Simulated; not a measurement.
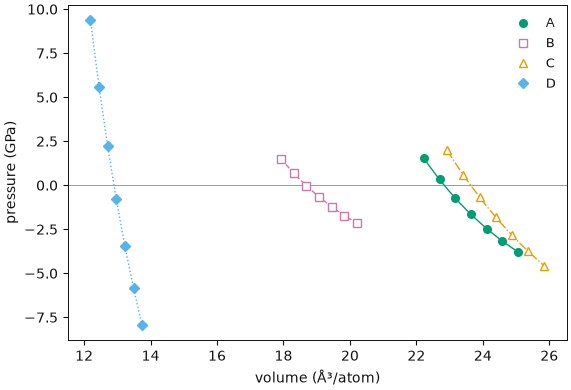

The plot gives the computed pressure against volume, with one curve for each compound, for AgBr, CdO, KF and SnS (all in space group Fm-3m (No. 225)). The labels are replaced by letters.

Computed with an electronic-structure code: all-electron LAPW DFT, no spin polarisation; energies at scaled volumes of the given cell, shape and fractions fixed, counted from the fit's minimum, third-order Birch-Murnaghan fit. Level: PBEsol.

occupations Fermi–Dirac; smearing width 0.05 eV; potentials all electron LAPW, scalar relativistic.

Which letter stands for which compound?

A: AgBr; B: KF; C: SnS; D: CdO.

Timing: 4 timed runs behind this (PBEsol equation of state; inputs of 2 atoms) needed 43 to 82 s of wall time each, on one thread of Arm Neoverse V1. The hosts were shared with other jobs. The program was a development build.
